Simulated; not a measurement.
ZrN

Input

```
crystal:
  lattice:
    - [0.0, 2.3, 2.3]
    - [2.3, 0.0, 2.3]
    - [2.3, 2.3, 0.0]
  atoms:
    - { symbol: Zr, position: [0.5, 0.5, 0.5] }
    - { symbol: "N", position: [0.0, 0.0, 0.0] }
hamiltonian:
  xc: pbe
  pseudopotentials: { kind: paw }
kpoints:
  mp_grid: { grid: [10, 10, 10] }
scf:
  occupations: { method: gaussian, width: 0.023 }
output:
  forces: true
  stress: true
  eigenvalues: true
  write_density: true
  write_potential: true
  elf: true
  volumetric_format: npy
```

Command:

```sh
dft run input.yaml --threads 2 --pin off --max-ram 5632MiB --backend cpu --events-out ev --progress --plain --runs-dir out
```

Below, planes, directions and counts refer to the conventional cell (a = 4.60 Å, b = 4.60 Å, c = 4.60 Å, α = 90.00°, β = 90.00°, γ = 90.00°).

Space group Fm-3m.

Level of theory: the program Kohn-Sham DFT of a periodic cell, PBE, built-in PAW.

In a PAW calculation such maps are meaningful between the atoms, not at the nuclei.

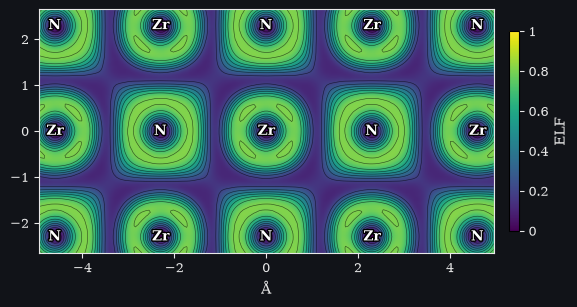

Figure 1. ELF on the (010) plane of the conventional cell.

Q: Describe what can be read from this map.

A: Atoms in the plane: Zr and N.
Zr–N (2.30 Å): the ELF peaks at about 0.80 in the valence shell of N, 0.7 Å from its nucleus, and drops to about 0.15 between the two atoms; no shared electron pair shows on this line.
The features right at Zr lie inside the PAW spheres, where the map follows smoothed inner orbitals and isn't to be read closely.

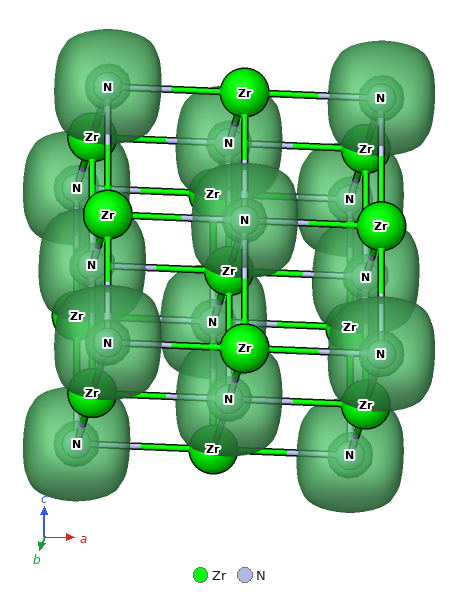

Figure 2. Isosurface of the ELF at 0.6 (green), seen at an oblique angle. Only the valence region is drawn (cores and ρ < 0.01 e/Å³ removed). Sticks mark near contacts.

Q: Describe the localisation domains.

A: The ELF exceeds this value in four regions wrapped around N (the valence shell of each), counted in one cell of 8 atoms. Regions shared between cells count once.

The PBE single point behind this (2 atoms in its input) took 0.94 s of wall time on 2 threads of Arm Neoverse V1, with a peak memory of 0.29 GiB. The host was shared with other jobs. The program was a development build.
